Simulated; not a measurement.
The coordinates of a crystal:

```
Rh
1.0
     3.91719    0.00000    0.00000
     0.00000    3.91719    0.00000
     0.00000    0.00000    3.91719
Rh
4
Direct
  0.00000 0.00000 0.00000
  0.00000 0.50000 0.50000
  0.50000 0.00000 0.50000
  0.50000 0.50000 0.00000
```

**Say what kind of structure these coordinates give.**

The element is rhodium. The lattice is face-centred cubic and the space group Fm-3m (No. 225). Prototype: face-centred cubic (Cu type). The cell holds four atoms. The neighbours of Rh are twelve Rh in a cuboctahedral arrangement at 2.77 Å. The bonds build a three-dimensional framework.

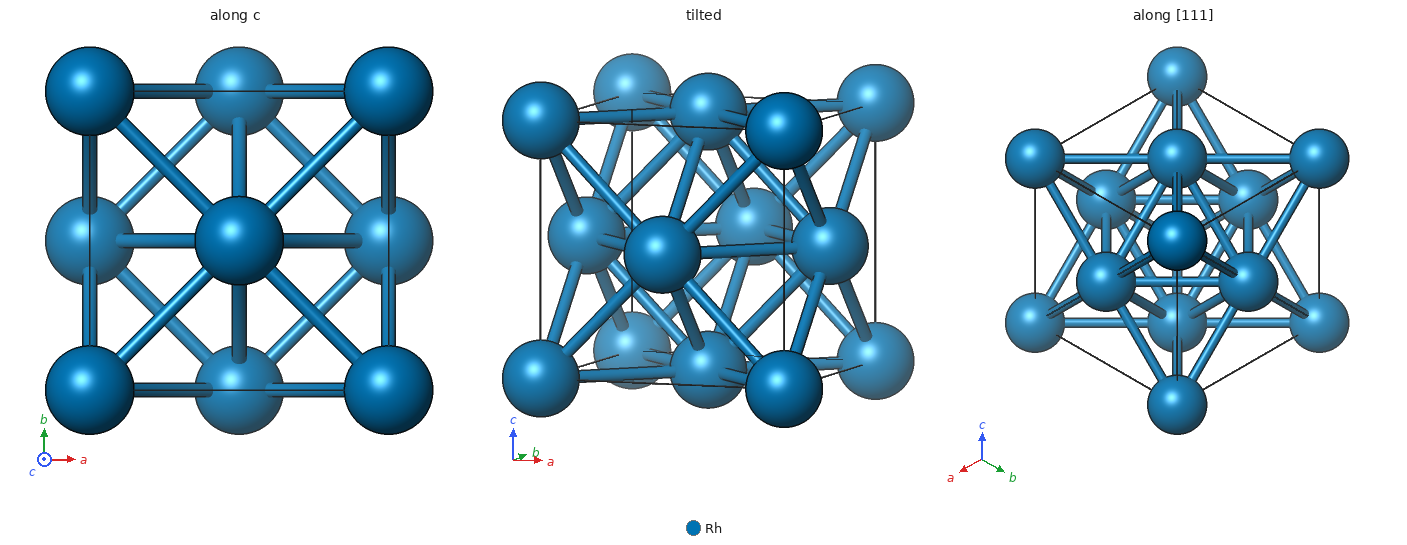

An orthographic ball-and-stick view of the structure, along the c axis, slightly off an axis and along [111]. The wireframe shows the conventional unit cell.

The initial geometry was a structure as deposited in the Crystallography Open Database. The cell was then strained or its atoms displaced on purpose. It went into a calculation with the program.

At this level of theory the cell isn't at rest (stretched, at -20 GPa), so its distances can differ from those at equilibrium, the more so the softer the solid.

The r2SCAN single point behind this took 1.4 s of wall time on one thread of AMD EPYC (Zen 3), with a peak memory of 0.34 GiB. The command was `dft run input.yaml --threads 1 --pin off --max-ram 2560MiB --backend cpu --events-out ev --progress --plain --runs-dir out`. The host was shared, and the program was a development build.
